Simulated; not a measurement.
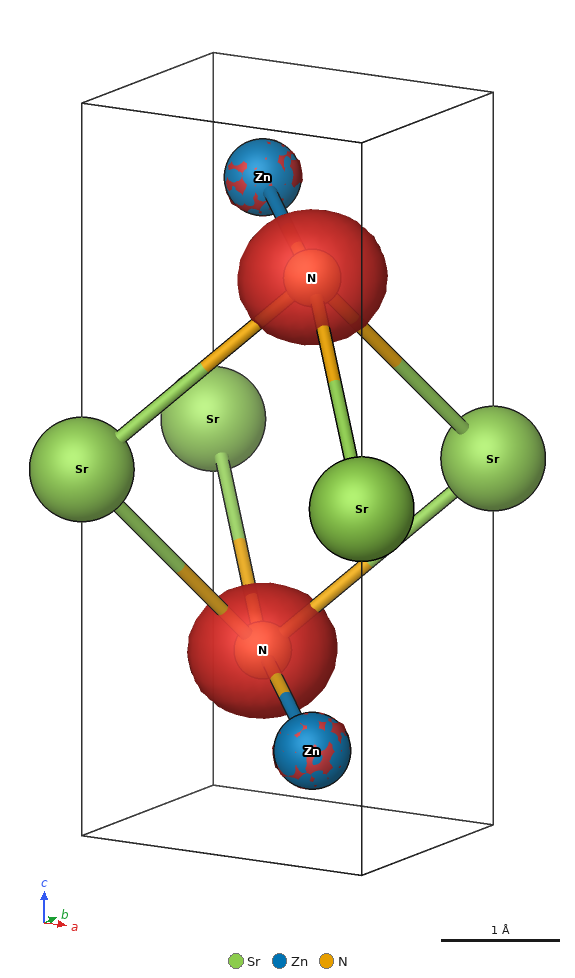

Figure. SrZn₂N₂. Density of the Kohn–Sham states from −0.6 to 0.0 eV about the valence-band maximum (the top of the valence band), scaled to one electron a cell: red surface at 0.1 1/Å³, in the conventional cell seen slightly off an axis.

Space group P-3m1. The cell comes from a database of computed structures, not from a measurement.

These are results of an electronic-structure code, DFT PBE, scalar-relativistic, plane waves, PAW, not measurements.

In a PAW calculation such maps are meaningful between the atoms, not at the nuclei.

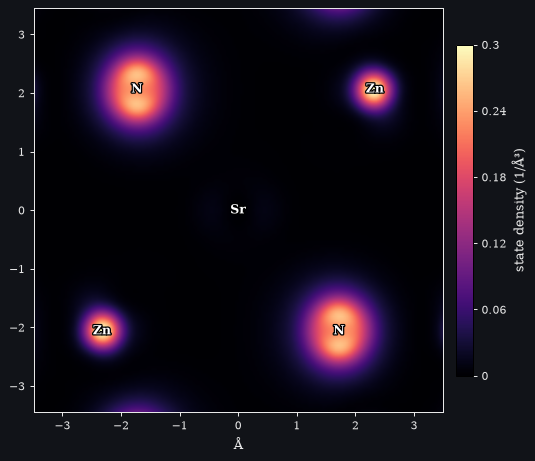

Also shown: a map on the (110) plane of the conventional cell.

What is the character of these states?

Löwdin projections on the PAW files' atomic orbitals give N 2p (90 %) and Zn 3d (10 %). In space (atomic cells sized by Bader volumes) the density divides as N about 75 %, Zn about 20 % and Sr little. It nearly vanishes midway along the shortest Zn–Zn contact.

Run times: of two timed runs behind this (inputs of 5 atoms), the shorter took 0.88 s of wall time and the longer 13 s, on 2 threads of AMD EPYC 9R45 (Zen 5). The hosts were shared with other jobs. The program was a development build.
